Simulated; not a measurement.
**Geometry relaxation of Si14H5 (part 1 of 5)**

- system: Si14H5 (slab, 19 atoms in the cell)
- method: DFT PBE, scalar-relativistic, plane waves, PAW

The structure derives from an entry of the Crystallography Open Database. The run did not end well. The input holds or restrains some coordinates. Forces given for the steps count only the free coordinates.

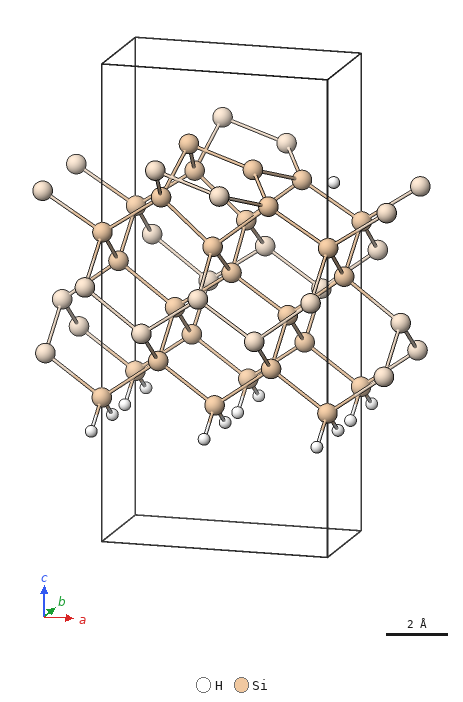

**Figure 1.** The input geometry (ball-and-stick view of the cell of the calculation, with the vacuum cut short, seen slightly off an axis; neighbours outside the cell are drawn fainter). An atom can appear more than once, as a periodic image.

The input
```yaml
crystal:
  lattice:
    - [7.7352908998, 0.0, 0.0]
    - [0.0, 3.8676454499, 0.0]
    - [0.0, 0.0, 28.1648409745]
  atoms:
    - { symbol: H, position: [0.5, 0.6854455726, 0.3017947095] }
    - { symbol: H, position: [0.5, 0.3145544274, 0.3017947095] }
    - { symbol: H, position: [0.0, 0.3145544274, 0.3017947095] }
    - { symbol: H, position: [0.0, 0.6854455726, 0.3017947095] }
    - { symbol: Si, position: [0.5, 0.0, 0.3323408078] }
    - { symbol: Si, position: [0.0, 0.0, 0.3323408078] }
    - { symbol: Si, position: [0.75, 0.0, 0.3808913805] }
    - { symbol: Si, position: [0.25, 0.0, 0.3808913805] }
    - { symbol: Si, position: [0.75, 0.5, 0.4294419534] }
    - { symbol: Si, position: [0.25, 0.5, 0.4294419534] }
    - { symbol: Si, position: [-0.0004351436, 0.5, 0.4804246157] }
    - { symbol: Si, position: [0.5002414456, 0.5, 0.4755677089] }
    - { symbol: Si, position: [0.0029024671, 0.0, 0.5307738653] }
    - { symbol: Si, position: [0.4910947222, 0.0, 0.5225073415] }
    - { symbol: Si, position: [0.2624717208, 0.0, 0.5777536654] }
    - { symbol: Si, position: [0.7380445747, 0.0, 0.5754896563] }
    - { symbol: Si, position: [0.3117514105, 0.5, 0.6266210733] }
    - { symbol: Si, position: [0.5952550907, 0.5, 0.6009563893] }
    - { symbol: H, position: [-0.0464967494, 0.5, 0.5925360238], spin: 1.0 }
basis:
  ecutwfc: 420
kpoints:
  mp_grid: { grid: [4, 7, 1] }
hamiltonian:
  xc: pbe
scf:
  occupations: { method: gaussian, width: 0.05 }
output:
  forces: true
  eigenvalues: true
  populations: true
  write_density: true
  write_potential: true
  elf: true
  volumetric_format: npy
magnetization:
  spin_polarized: true
relax:
  adjacent_minimum: "off"
  f_tol: 0.03
  max_steps: 70
  constraints: [{ sites: [0, 1, 2, 3, 4, 5, 6, 7, 8, 9] }]
efield:
  axis: 3
  dipole_correction: true
```

Run on 2 threads of Intel Xeon @ 2.50GHz (Skylake/Cascade Lake), 12 GiB of memory available, shared host.

Launched with:
```bash
dft run input.yaml --threads 2 --pin off --max-ram 5120MiB --backend cpu --events-out ev --progress --plain --runs-dir out
```

What the program printed
```
Engine: dft, x86_64-unknown-linux-gnu
Pseudopotentials: kind: paw
Pseudopotential: H, paw, valence charge 1, recommended cutoff 420 eV (normal), H.paw
Pseudopotential: Si, paw, valence charge 4, recommended cutoff 420 eV (normal), Si.paw
Functional definition: PBE
  parameter kappa = 0.804
  parameter beta = 0.06672455060314922
  exchange = pbe_x(kappa = kappa, mu = beta*pi^2/3)
  correlation = pbe_c(beta = beta)
Crystal: 19 atoms, lattice volume = 842.618 Å³
Basis set: ecut = 420 eV, 16503 PW (Γ), exchange–correlation on 108×54×384 points (8 copies of the dense FFT grid, shifted against one another)
Bands: 50, of which v1, the nominal top of the filled ones, is band 31 counted from 1 (30 counted from 0)
Symmetry: 2 space group operations
k-points: 12 of 28 (time reversal used)
Non-local potential: H, projectors of the file, l = 0: 2, l = 1: 1
Non-local potential: Si, projectors of the file, l = 0: 2, l = 1: 2, l = 2: 2
PAW form: soft (Blöchl's): semilocal exchange-correlation on the pseudo side does not see the compensation charge
PAW one-centre angular grid: H, 110 points (default); XC on 64 Gauss nodes
PAW one-centre angular grid: Si, 110 points (default); XC on 64 Gauss nodes
Starting moments: Σ|m| = 1 μB on 1 of 19 sites
Initial wavefunctions: pseudopotential atomic-orbital guess
Functional: x = pbe(κ = 0.804, μ = 0.2195149727645171), c = pbe(β = 0.06672455060314922)
SCF iter   1: F=—  HF=-8977.874844 eV  |F-HF|=—  |Δ(HF+E_count)|=         —  Δρ=1.68e-2 (↑1.68e-2 ↓1.65e-2)  dr2=9.87e0  dr2_m=8.50e-3  M=1.000 μB ∫|m|=1.012 μB  β_m=0.30  ethr=3.10e-3  p=0.000 e·Å  D=3.60e-8 V/Å  ΔV_dip=-0.00 eV  dr2_dipole=1.34e-1  V_vac-E_F(+/−)=6.38/6.38 eV  ⟨swp⟩=8.7  Hψ=7191  notcnv=0  defer=69
efield: sawtooth ramp at fractional position 0.9142 (placed from the atoms, in the widest stretch of the axis that holds none; the zero of the levels goes with the place), width 0.1000; the density the first Hamiltonian is built on has a dipole p = 0.000 e·Å; the dipole correction subtracts the counter field D = 3.60e-8 V/Å, which shifts the + side's vacuum level by -0.00 eV against the − side's; the planar-averaged density in the ramp window peaks in size at 4.8e-7 e/Å³
preconditioner: auto → Resta (q_TF=auto, 1.761 Å⁻¹)  ε∞=2.4  [insulator: Δε(μ)=0.550 eV  Ē_g=8.390 eV  σ=0.050 eV  W_gap=1.00  n_scr=72 (ndim 8)  ℏωp=10.0 eV  f_vac=0.551  D(μ)=0.00/eV (n_scr^D=0)  ε∞_Penn≈2.4  vacuum switching on, ρ_ref=5.1e-3 e/Å³]
spin=Collinear: Resta preconditioning applied to the charge; magnetization (m = ρ↑ − ρ↓) channel mixes plain (no charge-response kernel on spin).
SCF iter   2: F=—  HF=-8976.387630 eV  |F-HF|=—  |Δ(HF+E_count)|=    1.49e0  Δρ=1.16e-2 (↑1.16e-2 ↓1.13e-2)  dr2=4.32e0  dr2_m=5.98e-3  M=1.000 μB ∫|m|=1.018 μB  β_m=0.30  ethr=3.10e-3  p=0.131 e·Å  D=2.81e-2 V/Å  ΔV_dip=-0.79 eV  dr2_dipole=5.28e-2  V_vac-E_F(+/−)=5.76/6.56 eV  ⟨swp⟩=3.8  Hψ=2115  notcnv=0  defer=320  κ⁻¹=1.0e0(r=1)
SCF iter   3: F=—  HF=-8975.523820 eV  |F-HF|=—  |Δ(HF+E_count)|=   8.64e-1  Δρ=5.74e-3 (↑5.64e-3 ↓5.74e-3)  dr2=1.35e0  dr2_m=1.01e-2  M=0.963 μB ∫|m|=0.992 μB  β_m=0.30  ethr=3.10e-3  p=-0.035 e·Å  D=-7.57e-3 V/Å  ΔV_dip=0.21 eV  dr2_dipole=7.32e-2  V_vac-E_F(+/−)=5.51/5.30 eV  ⟨swp⟩=3.2  Hψ=1782  notcnv=0  defer=317  κ⁻¹=8.0e-1(r=2)
SCF iter   4: F=—  HF=-8975.303908 eV  |F-HF|=—  |Δ(HF+E_count)|=   2.20e-1  Δρ=2.40e-3 (↑1.96e-3 ↓2.40e-3)  dr2=1.92e-1  dr2_m=9.02e-3  M=0.979 μB ∫|m|=1.010 μB  β_m=0.30  ethr=2.22e-3  p=0.015 e·Å  D=3.19e-3 V/Å  ΔV_dip=-0.09 eV  dr2_dipole=1.74e-2  V_vac-E_F(+/−)=5.07/5.16 eV  ⟨swp⟩=2.2  Hψ=1501  notcnv=0  defer=307  κ⁻¹=4.0e-2(r=3)
SCF iter   5: F=—  HF=-8975.308984 eV  |F-HF|=—  |Δ(HF+E_count)|=   5.08e-3  Δρ=1.22e-3 (↑1.16e-3 ↓1.22e-3)  dr2=2.15e-2  dr2_m=7.40e-3  M=0.991 μB ∫|m|=1.022 μB  β_m=0.30  ethr=3.14e-4  p=-0.060 e·Å  D=-1.29e-2 V/Å  ΔV_dip=0.36 eV  dr2_dipole=3.42e-4  V_vac-E_F(+/−)=5.08/4.72 eV  ⟨swp⟩=3.3  Hψ=1676  notcnv=0  defer=312  κ⁻¹=2.7e-3(r=4)
SCF iter   6: F=—  HF=-8975.325411 eV  |F-HF|=—  |Δ(HF+E_count)|=   1.64e-2  Δρ=1.08e-3 (↑8.64e-4 ↓1.08e-3)  dr2=9.07e-3  dr2_m=5.86e-3  M=0.996 μB ∫|m|=1.030 μB  β_m=0.30  ethr=3.53e-5  p=-0.059 e·Å  D=-1.26e-2 V/Å  ΔV_dip=0.35 eV  dr2_dipole=8.41e-4  V_vac-E_F(+/−)=5.03/4.67 eV  ⟨swp⟩=2.8  Hψ=1899  notcnv=0  defer=312  κ⁻¹=1.3e-3(r=5)
SCF iter   7: F=—  HF=-8975.335266 eV  |F-HF|=—  |Δ(HF+E_count)|=   9.85e-3  Δρ=8.33e-4 (↑7.39e-4 ↓8.33e-4)  dr2=2.38e-3  dr2_m=4.36e-3  M=0.998 μB ∫|m|=1.034 μB  β_m=0.30  ethr=1.49e-5  p=-0.071 e·Å  D=-1.52e-2 V/Å  ΔV_dip=0.43 eV  dr2_dipole=3.86e-6  V_vac-E_F(+/−)=5.03/4.60 eV  ⟨swp⟩=2.0  Hψ=1337  notcnv=0  defer=312  κ⁻¹=2.0e-4(r=6)
SCF iter   8: F=—  HF=-8975.341924 eV  |F-HF|=—  |Δ(HF+E_count)|=   6.66e-3  Δρ=6.63e-4 (↑6.63e-4 ↓6.52e-4)  dr2=4.03e-4  dr2_m=3.25e-3  M=0.999 μB ∫|m|=1.037 μB  β_m=0.30  ethr=3.90e-6  p=-0.074 e·Å  D=-1.58e-2 V/Å  ΔV_dip=0.45 eV  dr2_dipole=4.54e-7  V_vac-E_F(+/−)=5.02/4.57 eV  ⟨swp⟩=2.0  Hψ=1529  notcnv=0  defer=312  κ⁻¹=4.5e-5(r=7)
SCF iter   9: F=—  HF=-8975.345964 eV  |F-HF|=—  |Δ(HF+E_count)|=   4.04e-3  Δρ=6.26e-4 (↑5.36e-4 ↓6.26e-4)  dr2=5.81e-4  dr2_m=2.58e-3  M=1.000 μB ∫|m|=1.039 μB  β_m=0.30  ethr=6.60e-7  p=-0.073 e·Å  D=-1.57e-2 V/Å  ΔV_dip=0.44 eV  dr2_dipole=6.98e-7  V_vac-E_F(+/−)=5.01/4.57 eV  ⟨swp⟩=2.2  Hψ=1651  notcnv=0  defer=311  κ⁻¹=2.6e-5(r=8)
SCF iter  10: F=—  HF=-8975.348965 eV  |F-HF|=—  |Δ(HF+E_count)|=   3.00e-3  Δρ=5.95e-4 (↑4.41e-4 ↓5.95e-4)  dr2=1.08e-3  dr2_m=2.05e-3  M=1.000 μB ∫|m|=1.041 μB  β_m=1.20  ethr=6.60e-7  p=-0.072 e·Å  D=-1.56e-2 V/Å  ΔV_dip=0.44 eV  dr2_dipole=3.42e-6  V_vac-E_F(+/−)=5.01/4.57 eV  ⟨swp⟩=2.1  Hψ=1539  notcnv=0  defer=311
Mixer restart at iter 10: flushing history
spin-set hold released at iteration 10 (site moments contracting): the magnetisation degrees of freedom join the quasi-Newton model from the next iteration; the mixer history was flushed
SCF iter  11: F=—  HF=-8975.357345 eV  |F-HF|=—  |Δ(HF+E_count)|=   8.38e-3  Δρ=7.18e-4 (↑9.90e-5 ↓7.18e-4)  dr2=1.43e-2  dr2_m=1.07e-3  M=1.000 μB ∫|m|=1.048 μB  β_m=1.20  ethr=6.60e-7  p=-0.073 e·Å  D=-1.56e-2 V/Å  ΔV_dip=0.44 eV  dr2_dipole=8.11e-6  V_vac-E_F(+/−)=5.01/4.57 eV  ⟨swp⟩=3.1  Hψ=2082  notcnv=0  defer=311  κ⁻¹=1.0e0(r=1)
density mixer auto → broyden: no gap read (density of states about μ 0.38 of a free-electron gas's, 72 screened modes)
SCF iter  12: F=—  HF=-8975.356555 eV  |F-HF|=—  |Δ(HF+E_count)|=   7.90e-4  Δρ=7.90e-4 (↑1.02e-4 ↓7.90e-4)  dr2=1.63e-2  dr2_m=1.39e-3  M=1.000 μB ∫|m|=1.047 μB  β_m=1.20  ethr=6.60e-7  p=-0.074 e·Å  D=-1.58e-2 V/Å  ΔV_dip=0.44 eV  dr2_dipole=1.03e-5  V_vac-E_F(+/−)=5.02/4.57 eV  ⟨swp⟩=2.1  Hψ=1542  notcnv=0  defer=307  κ⁻¹=7.6e-3(r=2)
SCF iter  13: F=—  HF=-8975.357824 eV  |F-HF|=—  |Δ(HF+E_count)|=   1.27e-3  Δρ=3.72e-4 (↑1.01e-4 ↓3.72e-4)  dr2=3.78e-3  dr2_m=3.07e-4  M=1.000 μB ∫|m|=1.049 μB  β_m=1.20  ethr=6.60e-7  p=-0.070 e·Å  D=-1.51e-2 V/Å  ΔV_dip=0.43 eV  dr2_dipole=1.27e-5  V_vac-E_F(+/−)=5.00/4.58 eV  ⟨swp⟩=3.4  Hψ=2011  notcnv=0  defer=307  κ⁻¹=1.0e-3(r=3)
SCF iter  14: F=—  HF=-8975.358291 eV  |F-HF|=—  |Δ(HF+E_count)|=   4.68e-4  Δρ=1.46e-4 (↑7.37e-5 ↓1.46e-4)  dr2=7.55e-4  dr2_m=4.69e-5  M=1.000 μB ∫|m|=1.050 μB  β_m=1.20  ethr=6.60e-7  p=-0.067 e·Å  D=-1.44e-2 V/Å  ΔV_dip=0.40 eV  dr2_dipole=6.24e-6  V_vac-E_F(+/−)=4.99/4.58 eV  ⟨swp⟩=2.5  Hψ=1841  notcnv=0  defer=307  κ⁻¹=9.2e-4(r=4)
SCF iter  15: F=—  HF=-8975.358437 eV  |F-HF|=—  |Δ(HF+E_count)|=   1.45e-4  Δρ=5.21e-5 (↑5.13e-5 ↓5.21e-5)  dr2=1.10e-4  dr2_m=3.71e-6  M=1.000 μB ∫|m|=1.050 μB  β_m=1.20  ethr=6.60e-7  p=-0.067 e·Å  D=-1.43e-2 V/Å  ΔV_dip=0.40 eV  dr2_dipole=3.88e-6  V_vac-E_F(+/−)=4.98/4.58 eV  ⟨swp⟩=2.1  Hψ=1446  notcnv=0  defer=307  κ⁻¹=3.8e-4(r=5)
SCF iter  16: F=—  HF=-8975.358495 eV  |F-HF|=—  |Δ(HF+E_count)|=   5.90e-5  Δρ=2.67e-5 (↑2.67e-5 ↓2.48e-5)  dr2=1.65e-5  dr2_m=1.19e-7  M=1.000 μB ∫|m|=1.050 μB  β_m=1.20  ethr=3.69e-8  p=-0.066 e·Å  D=-1.41e-2 V/Å  ΔV_dip=0.40 eV  dr2_dipole=1.75e-7  V_vac-E_F(+/−)=4.98/4.58 eV  ⟨swp⟩=28.0  Hψ=14931  notcnv=0  κ⁻¹=2.6e-4(r=6)
SCF iter  17: F=-8975.358510 eV  HF=-8975.358510 eV  |F-HF|=2.73e-7  |Δ(HF+E_count)|=   1.47e-5  Δρ=4.62e-6 (↑4.62e-6 ↓4.25e-6)  dr2=1.04e-6  dr2_m=1.47e-8  M=1.000 μB ∫|m|=1.049 μB  ethr=2.70e-8  p=-0.065 e·Å  D=-1.41e-2 V/Å  ΔV_dip=0.40 eV  dr2_dipole=3.43e-10  V_vac-E_F(+/−)=4.98/4.58 eV  ⟨swp⟩=16.8  Hψ=10163  notcnv=0
SCF 1 converged in 17 iterations: F = -8975.358510 eV  dr2 = 1.04e-6
  greatest PAW one-centre occupation: 0.688 electrons in one spin orbital (limit 2), on the Si atom at site 16 (counted from 0), in its partial waves of l = 0
relax step   1: F+E_penalty+E_count = -8975.35851049 eV  Δ(F+E_penalty+E_count) = +0.000e0 eV  max|allowed force component| = 4.803e-1 eV/Å  Δτ_max = 0.0000 Å  (17 SCF iters, dr2 threshold 2.25e-5 eV, accepted)
Initial density: handed on by an earlier stage of this run
Starting moments: Σ|m| = 1 μB on 1 of 19 sites; this step starts from the density that it was given
Initial wavefunctions: those handed on with the density
iter 1 solved again at ethr=4.35e-5 eV; its pass at ethr=3.10e-3 eV (dr2=2.65e-2 eV) is discarded
```

Time and hardware: the PBE relaxation behind this (19 atoms in its input) was stopped at its time limit after 36 min of wall time on 2 threads of Intel Xeon Platinum 8259CL (Skylake/Cascade Lake). The machine was shared, and the program was a development build.
